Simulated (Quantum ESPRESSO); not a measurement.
**Electronic-structure run, with input and output: TaCuN$_{2}$**

- system: TaCuN$_{2}$ (R-3m, 4 atoms in the cell)
- method: Kohn-Sham DFT of a periodic cell, LDA, GBRV 1.5 LDA, no spin polarisation (Quantum ESPRESSO 7.5)

The structure derives from an entry of the Crystallography Open Database.

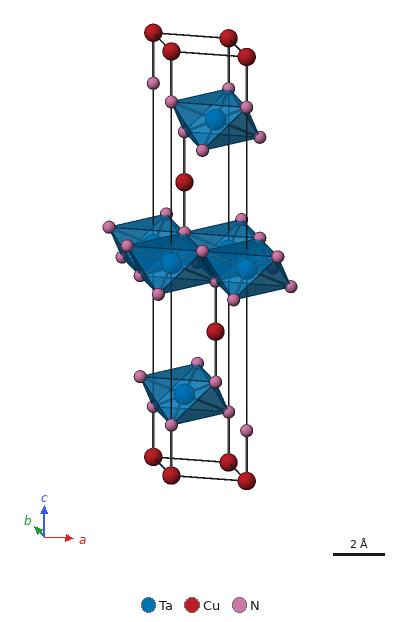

*The input geometry (polyhedral view of the cell 3 times as large as that of the calculation, set on its symmetry axes, seen slightly off an axis; polyhedra are completed across the faces of the cell). An atom can appear more than once, as a periodic image.*

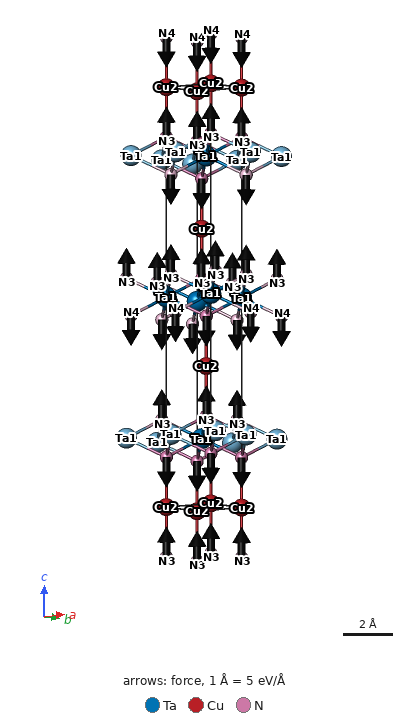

*Forces on the atoms as black arrows (ball-and-stick view of the cell 3 times as large as that of the calculation, set on its symmetry axes, seen at an oblique angle; neighbours outside the cell are drawn fainter; atoms are numbered from 1 in the order of the input).*

The largest act on N3, N4 (6.36 eV/Å). The geometry is not a stationary point of this energy.

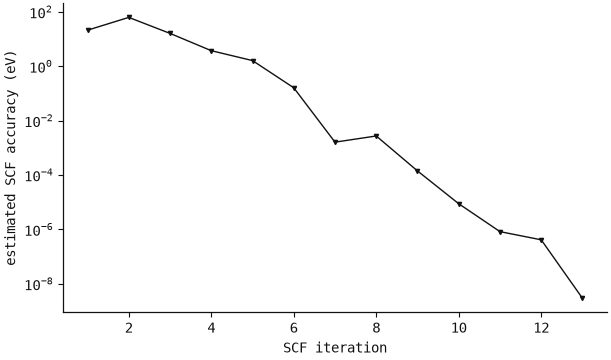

*Convergence of the self-consistent field: estimated SCF accuracy against the iteration.*

The field takes 13 iterations in all.

The input and output of the run follow.

The input
```
&CONTROL
  calculation = 'scf'
  prefix = 'pwscf'
  outdir = './tmp'
  pseudo_dir = './pseudo'
  tprnfor = .true.
  tstress = .true.
  disk_io = 'low'
/
&SYSTEM
  ibrav = 0
  celldm(1) = 8
  nat = 4
  ntyp = 3
  ecutwfc = 56
  ecutrho = 448
  nbnd = 30
  occupations = 'smearing'
  smearing = 'fd'
  degauss = 0.00367493
/
&ELECTRONS
  conv_thr = 8d-10
  electron_maxstep = 120
  mixing_beta = 0.5
/
ATOMIC_SPECIES
Ta   180.9479 ta_lda_v1.uspp.F.UPF
Cu    63.5460 cu_lda_v1.2.uspp.F.UPF
N     14.0070 n_lda_v1.2.uspp.F.UPF
CELL_PARAMETERS alat
  0.3703863204267   0.2138426418050   1.3730435067255
 -0.3703863204267   0.2138426418050   1.3730435067255
  0.0000000000000  -0.4276852836100   1.3730435067255
ATOMIC_POSITIONS crystal
Ta     0.5000000000    0.5000000000    0.5000000000
Cu     0.0000000000    0.0000000000    0.0000000000
N      0.8810000000    0.8810000000    0.8810000000
N      0.1190000000    0.1190000000    0.1190000000
K_POINTS automatic
10 10 10 0 0 0
```

File bands.in
```
&CONTROL
  calculation = 'bands'
  prefix = 'pwscf'
  outdir = './tmp'
  pseudo_dir = './pseudo'
  disk_io = 'low'
  verbosity = 'high'
/
&SYSTEM
  ibrav = 0
  celldm(1) = 8
  nat = 4
  ntyp = 3
  ecutwfc = 56
  ecutrho = 448
  nbnd = 30
  occupations = 'smearing'
  smearing = 'fd'
  degauss = 0.00367493
/
&ELECTRONS
  conv_thr = 1d-08
  electron_maxstep = 120
  mixing_beta = 0.5
  diago_full_acc = .true.
  startingwfc = 'random'
/
ATOMIC_SPECIES
Ta   180.9479 ta_lda_v1.uspp.F.UPF
Cu    63.5460 cu_lda_v1.2.uspp.F.UPF
N     14.0070 n_lda_v1.2.uspp.F.UPF
CELL_PARAMETERS alat
  0.3703863204267   0.2138426418050   1.3730435067255
 -0.3703863204267   0.2138426418050   1.3730435067255
  0.0000000000000  -0.4276852836100   1.3730435067255
ATOMIC_POSITIONS crystal
Ta     0.5000000000    0.5000000000    0.5000000000
Cu     0.0000000000    0.0000000000    0.0000000000
N      0.8810000000    0.8810000000    0.8810000000
N      0.1190000000    0.1190000000    0.1190000000
K_POINTS crystal
60
 0.0000000000  0.0000000000  0.0000000000 1
 0.0555555556  0.0000000000  0.0000000000 1
 0.1111111111  0.0000000000  0.0000000000 1
 0.1666666667  0.0000000000  0.0000000000 1
 0.2222222222  0.0000000000  0.0000000000 1
 0.2777777778  0.0000000000  0.0000000000 1
 0.3333333333  0.0000000000  0.0000000000 1
 0.3888888889  0.0000000000  0.0000000000 1
 0.4444444444  0.0000000000  0.0000000000 1
 0.5000000000  0.0000000000  0.0000000000 1
 0.5000000000  0.0365674729 -0.0365674729 1
 0.5000000000  0.0731349459 -0.0731349459 1
 0.5000000000  0.1097024188 -0.1097024188 1
 0.5000000000  0.1462698917 -0.1462698917 1
 0.5000000000  0.1828373646 -0.1828373646 1
 0.8171626354  0.5000000000  0.1828373646 1
 0.7819223425  0.5000000000  0.2180776575 1
 0.7466820497  0.5000000000  0.2533179503 1
 0.7114417569  0.5000000000  0.2885582431 1
 0.6762014641  0.5000000000  0.3237985359 1
 0.6409611713  0.5000000000  0.3590388287 1
 0.6057208785  0.5000000000  0.3942791215 1
 0.5704805856  0.5000000000  0.4295194144 1
 0.5352402928  0.5000000000  0.4647597072 1
 0.5000000000  0.5000000000  0.5000000000 1
 0.3750000000  0.3750000000  0.3750000000 1
 0.2500000000  0.2500000000  0.2500000000 1
 0.1250000000  0.1250000000  0.1250000000 1
 0.0000000000  0.0000000000  0.0000000000 1
 0.0310380620  0.0000000000 -0.0310380620 1
 0.0620761241  0.0000000000 -0.0620761241 1
 0.0931141861  0.0000000000 -0.0931141861 1
 0.1241522481  0.0000000000 -0.1241522481 1
 0.1551903101  0.0000000000 -0.1551903101 1
 0.1862283722  0.0000000000 -0.1862283722 1
 0.2172664342  0.0000000000 -0.2172664342 1
 0.2483044962  0.0000000000 -0.2483044962 1
 0.2793425583  0.0000000000 -0.2793425583 1
 0.3103806203  0.0000000000 -0.3103806203 1
 0.3414186823  0.0000000000 -0.3414186823 1
 0.6585813177  0.3414186823  0.0000000000 1
 0.6268650541  0.3731349459  0.0000000000 1
 0.5951487906  0.4048512094  0.0000000000 1
 0.5634325271  0.4365674729  0.0000000000 1
 0.5317162635  0.4682837365  0.0000000000 1
 0.5000000000  0.5000000000  0.0000000000 1
 0.6585813177  0.6585813177  0.1828373646 1
 0.6427231859  0.6427231859  0.2145536282 1
 0.6268650541  0.6268650541  0.2462698917 1
 0.6110069224  0.6110069224  0.2779861552 1
 0.5951487906  0.5951487906  0.3097024188 1
 0.5792906588  0.5792906588  0.3414186823 1
 0.5634325271  0.5634325271  0.3731349459 1
 0.5475743953  0.5475743953  0.4048512094 1
 0.5317162635  0.5317162635  0.4365674729 1
 0.5158581318  0.5158581318  0.4682837365 1
 0.5000000000  0.5000000000  0.5000000000 1
 0.5000000000  0.0000000000  0.0000000000 1
 0.6585813177  0.1707093412  0.1707093412 1
 0.8171626354  0.3414186823  0.3414186823 1
```

Command:
```bash
OMP_NUM_THREADS=1 mpirun -n 2 pw.x -nk 2 -in pw.in > pw.out
OMP_NUM_THREADS=1 mpirun -n 2 pw.x -nk 2 -in bands.in > bands.out
```

Log
```
This program is part of the open-source Quantum ESPRESSO suite
     for quantum simulation of materials; please cite
         "P. Giannozzi et al., J. Phys.:Condens. Matter 21 395502 (2009);
         "P. Giannozzi et al., J. Phys.:Condens. Matter 29 465901 (2017);
         "P. Giannozzi et al., J. Chem. Phys. 152 154105 (2020);
          URL
     in publications or presentations arising from this work. More details at

     Message from routine setup:
     using ibrav=0 with symmetry is DISCOURAGED, use correct ibrav instead

     K-points division:     npool     =       2
     Subspace diagonalization in iterative solution of the eigenvalue problem:
     a serial algorithm will be used

     G-vector sticks info
     --------------------
     sticks:   dense  smooth     PW     G-vecs:    dense   smooth      PW
     Sum        2333    1171    391                53421    18947    3577

     Using Slab Decomposition

     bravais-lattice index     =            0
     lattice parameter (alat)  =       8.0000  a.u.
     unit-cell volume          =     334.0833 (a.u.)^3
     number of atoms/cell      =            4
     number of atomic types    =            3
     number of electrons       =        42.00
     number of Kohn-Sham states=           30
     kinetic-energy cutoff     =      56.0000  Ry
     charge density cutoff     =     448.0000  Ry
     scf convergence threshold =      8.0E-10
     mixing beta               =       0.5000
     number of iterations used =            8  plain     mixing
     Exchange-correlation= SLA  PZ   NOGX NOGC
                           (   1   1   0   0   0   0   0)

     celldm(1)=   8.000000  celldm(2)=   0.000000  celldm(3)=   0.000000
     celldm(4)=   0.000000  celldm(5)=   0.000000  celldm(6)=   0.000000

     crystal axes: (cart. coord. in units of alat)
               a(1) = (   0.370386   0.213843   1.373044 )
               a(2) = (  -0.370386   0.213843   1.373044 )
               a(3) = (   0.000000  -0.427685   1.373044 )

     reciprocal axes: (cart. coord. in units 2 pi/alat)
               b(1) = (  1.349942  0.779389  0.242770 )
               b(2) = ( -1.349942  0.779389  0.242770 )
               b(3) = (  0.000000 -1.558779  0.242770 )

     PseudoPot. # 1 for Ta read from file:
     ta_lda_v1.uspp.F.UPF
     Pseudo is Ultrasoft + core correction, Zval = 13.0
     Generated by new atomic code, or converted to UPF format
     Using radial grid of  921 points,  7 beta functions with:
                l(1) =   0
                l(2) =   0
                l(3) =   1
                l(4) =   1
                l(5) =   2
                l(6) =   2
                l(7) =   3
     Q(r) pseudized with  6 coefficients,  rinner =    1.300   1.300   1.300
                                                       1.300   1.300   1.300
                                                       1.300

     PseudoPot. # 2 for Cu read from file:
     cu_lda_v1.2.uspp.F.UPF
     Pseudo is Ultrasoft + core correction, Zval = 19.0
     Generated by new atomic code, or converted to UPF format
     Using radial grid of  867 points,  6 beta functions with:
                l(1) =   0
                l(2) =   0
                l(3) =   1
                l(4) =   1
                l(5) =   2
                l(6) =   2
     Q(r) pseudized with  8 coefficients,  rinner =    1.150   1.150   1.150
                                                       1.150   1.150

     PseudoPot. # 3 for N  read from file:
     n_lda_v1.2.uspp.F.UPF
     Pseudo is Ultrasoft + core correction, Zval =  5.0
     Generated by new atomic code, or converted to UPF format
     Using radial grid of  729 points,  4 beta functions with:
                l(1) =   0
                l(2) =   0
                l(3) =   1
                l(4) =   1
     Q(r) pseudized with  8 coefficients,  rinner =    0.900   0.900   0.900

     atomic species   valence    mass     pseudopotential
     Ta               13.00   180.94790     Ta( 1.00)
     Cu               19.00    63.54600     Cu( 1.00)
     N                 5.00    14.00700     N ( 1.00)

     12 Sym. Ops., with inversion, found

   Cartesian axes

     site n.     atom                  positions (alat units)
         1        Ta     tau(   1) = (   0.0000000   0.0000000   2.0595653  )
         2        Cu     tau(   2) = (   0.0000000   0.0000000   0.0000000  )
         3        N      tau(   3) = (  -0.0000000   0.0000000   3.6289540  )
         4        N      tau(   4) = (   0.0000000  -0.0000000   0.4901765  )

     number of k points=   116  Fermi-Dirac smearing, width (Ry)=  0.0037

     Number of k-points >= 100: set verbosity='high' to print them.

     Dense  grid:    53421 G-vectors     FFT dimensions: (  80,  80,  80)

     Smooth grid:    18947 G-vectors     FFT dimensions: (  60,  60,  60)

     Initial potential from superposition of free atoms

     starting charge      40.9991, renormalised to      42.0000

     negative rho (up, down):  9.439E-02 0.000E+00
     Starting wfcs are   34 randomized atomic wfcs

     Self-consistent Calculation

     iteration #  1     ecut=    56.00 Ry     beta= 0.50
     Davidson diagonalization with overlap
     ethr =  1.00E-02,  avg # of iterations =  4.2

     negative rho (up, down):  9.519E-02 0.000E+00

     total energy              =    -585.33156856 Ry
     estimated scf accuracy    <       1.54661027 Ry

     iteration #  2     ecut=    56.00 Ry     beta= 0.50
     Davidson diagonalization with overlap
     ethr =  3.68E-03,  avg # of iterations =  2.6

     negative rho (up, down):  9.567E-02 0.000E+00

     total energy              =    -584.73773922 Ry
     estimated scf accuracy    <       4.58081220 Ry

     iteration #  3     ecut=    56.00 Ry     beta= 0.50
     Davidson diagonalization with overlap
     ethr =  3.68E-03,  avg # of iterations =  2.0

     negative rho (up, down):  9.620E-02 0.000E+00

     total energy              =    -585.82563257 Ry
     estimated scf accuracy    <       1.18928095 Ry

     iteration #  4     ecut=    56.00 Ry     beta= 0.50
     Davidson diagonalization with overlap
     ethr =  2.83E-03,  avg # of iterations =  1.0

     negative rho (up, down):  9.651E-02 0.000E+00

     total energy              =    -585.86267802 Ry
     estimated scf accuracy    <       0.27189324 Ry

     iteration #  5     ecut=    56.00 Ry     beta= 0.50
     Davidson diagonalization with overlap
     ethr =  6.47E-04,  avg # of iterations =  1.1

     negative rho (up, down):  9.745E-02 0.000E+00

     total energy              =    -585.82185313 Ry
     estimated scf accuracy    <       0.11789966 Ry

     iteration #  6     ecut=    56.00 Ry     beta= 0.50
     Davidson diagonalization with overlap
     ethr =  2.81E-04,  avg # of iterations =  2.6

     negative rho (up, down):  9.746E-02 0.000E+00

     total energy              =    -585.84621848 Ry
     estimated scf accuracy    <       0.01209546 Ry

     iteration #  7     ecut=    56.00 Ry     beta= 0.50
     Davidson diagonalization with overlap
     ethr =  2.88E-05,  avg # of iterations =  2.4

     negative rho (up, down):  9.753E-02 0.000E+00

     total energy              =    -585.84782891 Ry
     estimated scf accuracy    <       0.00012037 Ry

     iteration #  8     ecut=    56.00 Ry     beta= 0.50
     Davidson diagonalization with overlap
     c_bands:  1 eigenvalues not converged
     ethr =  2.87E-07,  avg # of iterations =  4.6

     negative rho (up, down):  9.754E-02 0.000E+00

     total energy              =    -585.84788448 Ry
     estimated scf accuracy    <       0.00020023 Ry

     iteration #  9     ecut=    56.00 Ry     beta= 0.50
     Davidson diagonalization with overlap
     ethr =  2.87E-07,  avg # of iterations =  2.1

     negative rho (up, down):  9.756E-02 0.000E+00

     total energy              =    -585.84789905 Ry
     estimated scf accuracy    <       0.00001017 Ry

     iteration # 10     ecut=    56.00 Ry     beta= 0.50
     Davidson diagonalization with overlap
     ethr =  2.42E-08,  avg # of iterations =  2.8

     negative rho (up, down):  9.756E-02 0.000E+00

     total energy              =    -585.84790147 Ry
     estimated scf accuracy    <       0.00000064 Ry

     iteration # 11     ecut=    56.00 Ry     beta= 0.50
     Davidson diagonalization with overlap
     ethr =  1.53E-09,  avg # of iterations =  1.9

     negative rho (up, down):  9.756E-02 0.000E+00

     total energy              =    -585.84790154 Ry
     estimated scf accuracy    <       0.00000006 Ry

     iteration # 12     ecut=    56.00 Ry     beta= 0.50
     Davidson diagonalization with overlap
     ethr =  1.41E-10,  avg # of iterations =  2.9

     negative rho (up, down):  9.756E-02 0.000E+00

     total energy              =    -585.84790155 Ry
     estimated scf accuracy    <       0.00000003 Ry

     iteration # 13     ecut=    56.00 Ry     beta= 0.50
     Davidson diagonalization with overlap
     ethr =  6.65E-11,  avg # of iterations =  2.0

     negative rho (up, down):  9.756E-02 0.000E+00

     End of self-consistent calculation

     Number of k-points >= 100: set verbosity='high' to print the bands.

     the Fermi energy is    12.7216 ev

!    total energy              =    -585.84790156 Ry
     estimated scf accuracy    <          2.1E-10 Ry
     smearing contrib. (-TS)   =      -0.00000013 Ry
     internal energy E=F+TS    =    -585.84790143 Ry

     The total energy is F=E-TS. E is the sum of the following terms:
     one-electron contribution =    -365.91646635 Ry
     hartree contribution      =     203.51964203 Ry
     xc contribution           =     -91.12228718 Ry
     ewald contribution        =    -332.32878992 Ry

     convergence has been achieved in  13 iterations

     negative rho (up, down):  9.756E-02 0.000E+00

     Forces acting on atoms (cartesian axes, Ry/au):

     atom    1 type  1   force =    -0.00000000    0.00000000    0.00000000
     atom    2 type  2   force =    -0.00000000    0.00000000    0.00000000
     atom    3 type  3   force =     0.00000000   -0.00000000    0.24727912
     atom    4 type  3   force =     0.00000000    0.00000000   -0.24727912

     Total force =     0.349705     Total SCF correction =     0.000003

     Computing stress (Cartesian axis) and pressure

     negative rho (up, down):  9.756E-02 0.000E+00
          total   stress  (Ry/bohr**3)                   (kbar)     P=      129.66
   0.00140131   0.00000000  -0.00000000          206.14        0.00       -0.00
   0.00000000   0.00140131   0.00000000            0.00      206.14        0.00
  -0.00000000  -0.00000000  -0.00015848           -0.00       -0.00      -23.31

=------------------------------------------------------------------------------=
   JOB DONE.
=------------------------------------------------------------------------------=
```

Key numbers

| quantity | value |
| --- | --- |
| outcome | converged |
| space group (tolerance 0.01 Å) | R-3m (166) |
| electrons treated | 42 |
| free energy | −7970.8668 eV |
| Fermi energy | 12.722 eV |
| gap on the k-point mesh | 0.94 eV |
| gap on the band path | 0.85 eV |
| pressure | 12.97 GPa |
| largest force (length of the vector) | 6.358 eV/Å |
| hardware | 2 threads of Arm Neoverse V1, 24 GiB of memory available, shared host |
| wall time | 6.3 min (CPU time 13 min) |
| peak memory | 0.64 GiB |

Remarks

Notes on the run: negative rho. Spin–orbit coupling is left out, which matters for Ta.
